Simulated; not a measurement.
System: TaN.

The calculation's input:

```
crystal:
  lattice:
    - [3.1518925591, 0.0, 0.0]
    - [-1.5759462796, 2.7296190262, 0.0]
    - [0.0, 0.0, 6.1049970105]
  atoms:
    - { symbol: Ta, position: [0.3333333333, 0.6666666667, 0.0305473924] }
    - { symbol: Ta, position: [0.6666666667, 0.3333333333, 0.5305473924] }
    - { symbol: "N", position: [0.3333333333, 0.6666666667, 0.3544526076] }
    - { symbol: "N", position: [0.6666666667, 0.3333333333, 0.8544526076] }
basis:
  ecutwfc: 420
kpoints:
  mp_grid: { grid: [18, 18, 8] }
  band_path:
    path:
      - [[0.0, 0.0, 0.0], [0.5, 0.0, 0.0], [0.33333333, 0.33333333, 0.0], [0.0, 0.0, 0.0], [0.0, 0.0, 0.5], [0.5, 0.0, 0.5], [0.33333333, 0.33333333, 0.5], [0.0, 0.0, 0.5]]
      - [[0.5, 0.0, 0.5], [0.5, 0.0, 0.0]]
      - [[0.33333333, 0.33333333, 0.5], [0.33333333, 0.33333333, 0.0]]
    npoints: 14
hamiltonian:
  xc: lda
scf:
  occupations: { method: gaussian, width: 0.1 }
  n_extra_bands: 10
output:
  forces: true
  stress: true
  eigenvalues: true
  populations: true
  dos: { projected: true, de: 0.02, nscf_kmesh: { grid: [27, 27, 12] } }
  bader: true
  write_density: true
  write_potential: true
  elf: true
  volumetric_format: npy
```

Launched as:

```sh
dft run input.yaml --threads 1 --pin off --max-ram 2560MiB --backend cpu --events-out ev --progress --plain --runs-dir out
```

Below, planes, directions and counts refer to the conventional cell (a = 3.15 Å, b = 3.15 Å, c = 6.10 Å, α = 90.00°, β = 90.00°, γ = 120.00°).

Space group P6₃mc; computed pressure about −12 GPa in this cell.

Computed with DFT LDA, scalar-relativistic, plane waves, PAW.

Question: Predict the valence pseudo-density and electron localisation function between the atoms.

Answer: Ta–N (1.98 Å): the density is about 1 e/Å³ at the midpoint; the ELF peaks at about 0.85 in the valence shell of N, 0.6 Å from its nucleus, and drops to about 0.30 between the two atoms.
Ta–N (2.11 Å): ρ at the midpoint is about 0.72 e/Å³; the ELF peaks at about 0.80 in the valence shell of N, 0.6 Å from its nucleus, and drops to about 0.25 between the two atoms: no localised pair shows between them.
The ELF has a maximum of about 0.75 in the space between the atoms, on no atom or two-centre bond.
Bader's partition of the density gives Ta +1.61 and N −1.61 e.

Question: Does the calculation give a band gap?

Answer: It has no gap at the Fermi level in this calculation; for some compounds with open d or f shells that is a failure of the functional, or of the magnetic order tried, and not a property.

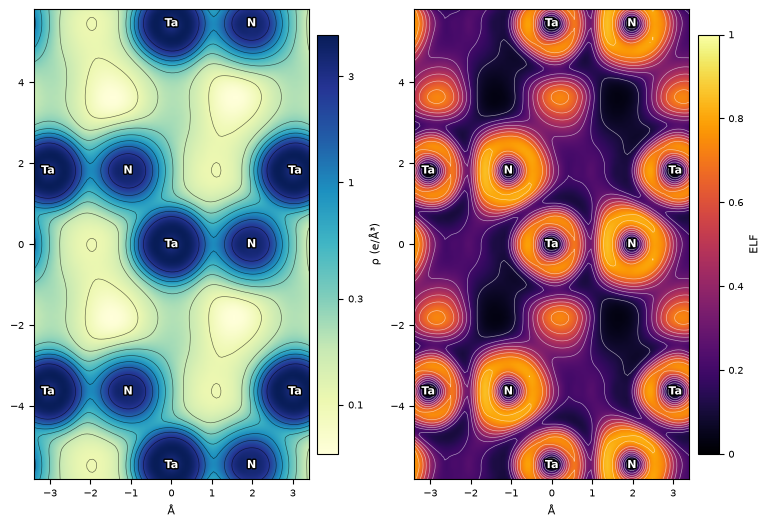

Computed valence pseudo-density and electron localisation function on the (110) plane of the conventional cell, in this order. 

Cost: the LDA single point behind this (4 atoms in its input) took 57 s on one thread of AMD EPYC 9R45 (Zen 5), with a peak memory of 0.69 GiB. The host was shared with other jobs. The program was a development build.
